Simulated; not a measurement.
The coordinates of a crystal:

```yaml
crystal:
  lattice:
    - [3.79363, 0.00000, 0.00000]
    - [0.00000, 3.79363, 0.00000]
    - [0.00000, 0.00000, 3.79363]
  atoms:
    - { symbol: Tl, position: [0.00000, 0.00000, 0.00000] }
    - { symbol: Cl, position: [0.50000, 0.50000, 0.50000] }
```

What does this file describe?

It has the composition TlCl. It is primitive cubic, space group Pm-3m (No. 221). Among the common structure types it is caesium chloride (CsCl, B2) type. In the cell are 1 Tl, 1 Cl, which makes 1 formula unit. Around each Tl lie eight Cl in a cubic arrangement at 3.29 Å. The Cl atoms are each bonded to eight Tl in a cubic arrangement at 3.29 Å. The bonds build a three-dimensional framework.

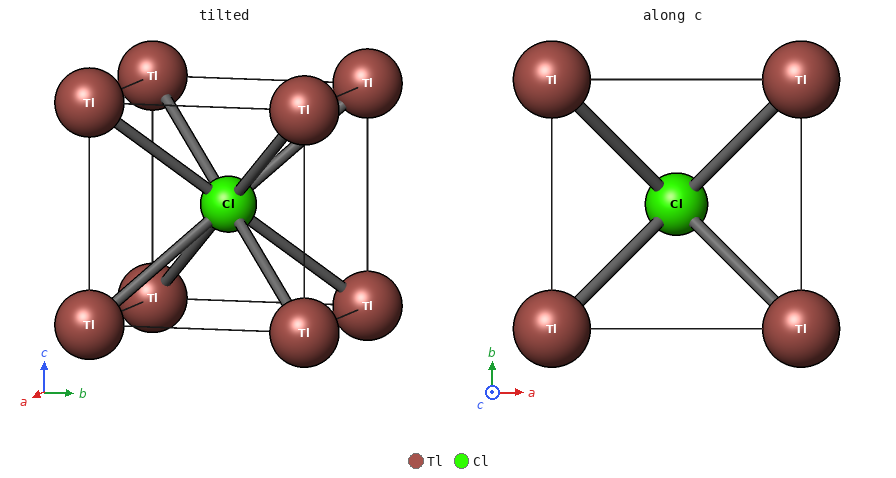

Structure drawing (ball-and-stick), viewed slightly off an axis and along the c axis. Atoms at the boundary of the conventional unit cell (the box) are drawn once for each face, edge or corner they touch. Colours: thallium brown, chlorine green.

The structure comes from a structure as deposited in the Crystallography Open Database. Earlier steps of the study may have refined or changed the cell and positions. An electronic-structure calculation with the program was run on it.

Time and hardware: the PBE single point behind this (2 atoms in its input) needed 2.7 s (wall time) on 4 threads of Intel Xeon at 2.5 GHz (Skylake/Cascade Lake). Launch command: `dft run input.yaml --threads 4 --pin off --max-ram 3686MiB --backend cpu --events-out ev --progress --plain --runs-dir out`. The host was shared, and the program was a development build.
